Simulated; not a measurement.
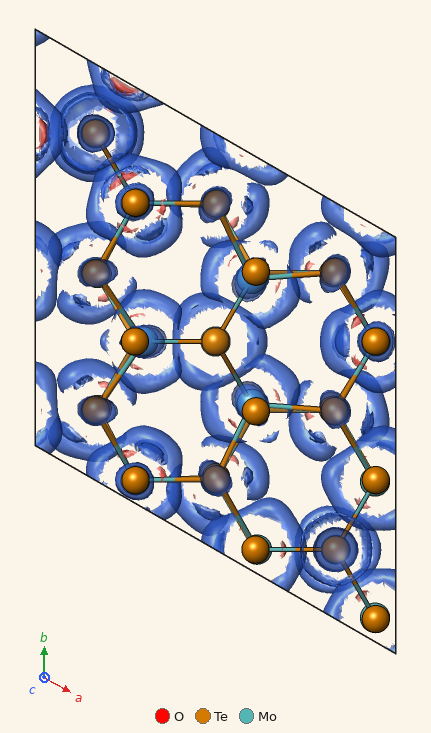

*O on a tellurium site in Te2Mo (54-site supercell, charge −1 at the neutral defect's positions). Change of density from the neutral defect, for each electron added, positive where density is gained: blue surfaces at +0.0015 and red ones at −0.0015 1/Å³, in the supercell (defect at the centre) seen along the c axis (the regions close to the nuclei are left out). Cores are masked to 0.6 Å (O), 0.9 Å (Te) and 1.0 Å (Mo).*

Host space group P6_3/mmc; k mesh 3×3×1, Gaussian smearing of 0.05 eV; spin-polarised; the charge is compensated by a uniform background, with no correction for the cell's size. The O atom has relaxed 0.8 Å away from where it was put; distances are from its end position. The defect started at one place with small seeded moments; other sites and spin states weren't tried.

Computed with DFT PBE, scalar-relativistic, plane waves, PAW.

The plotted fields are those of the smooth pseudo-waves, so they aren't physical inside the PAW spheres.

**Where does the charge come from or go?**

The map is the change of the whole density, so it holds the host's screening as well as the carrier: under 10 % of it stands above the even share that like atoms far from the site hold, and under 10 % lies on the four atoms within 2.1 Å of the site, out of 54.
Shares are sums over atomic cells sized by the Bader volumes.
Neither charge state keeps a moment in this calculation; in the one with an odd electron count both spins share partly filled bands, which isn't shown to be the ground state.
The charged cell has no gap at its Fermi level and the moment changes by less than the charge: the charge is exchanged largely with partly filled bands or levels, so in this small cell it isn't a clean charge state of the defect, whatever the isolated defect does.

Run times: 7.8 min (charged defect), 17 s (perfect supercell) and 7.4 min (neutral defect), on 8 threads of Intel(R) Xeon(R) Platinum 8259CL CPU @ 2.50GHz (Skylake/Cascade Lake), on a shared host.
